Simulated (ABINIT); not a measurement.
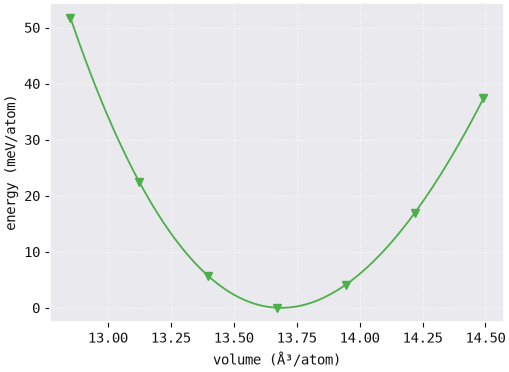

Plotted: energy against volume.

Method: plane-wave DFT, no spin polarisation; energies at scaled volumes of the given cell, shape and fractions fixed, counted from the fit's minimum, third-order Birch-Murnaghan fit (ABINIT 10.8.3). Level: r2SCAN.

> For which of these solids was it computed?
A. Al₂Au, Fm-3m (No. 225)
B. Rh, Fm-3m (No. 225)
C. CdS, F-43m (No. 216)

B, Rh: energy from 0.01 meV/atom to 51.67 meV/atom, V0 13.69 Å³/atom, B0 285 GPa. The others give: CdS, energy from 0.13 meV/atom to 38.58 meV/atom, V0 25.42 Å³/atom, B0 60.7 GPa; Al₂Au, energy from 0.24 meV/atom to 32.17 meV/atom, V0 18.11 Å³/atom, B0 116 GPa.

For Al₂Au, limits of the calculation: pressures at fixed basis lie under the slope of the energies; spin-orbit coupling left out, heavy elements.

For CdS, limits of the calculation: pressures at fixed basis lie under the slope of the energies.

For Rh, limits of the calculation: coarse k mesh; meta gga on model core; meta gga on norm conserving file of another functional; pressures at fixed basis lie under the slope of the energies.

Run times: 3 timed runs behind this (r2SCAN equation of state) needed 6.4 to 25 min of wall time each, on 1 to 4 threads or MPI ranks of various Arm Neoverse and Intel Xeon processors. Launch command of the longest: `abinit run.abi > log 2>&1`. The hosts were shared with other jobs, which can slow a run.
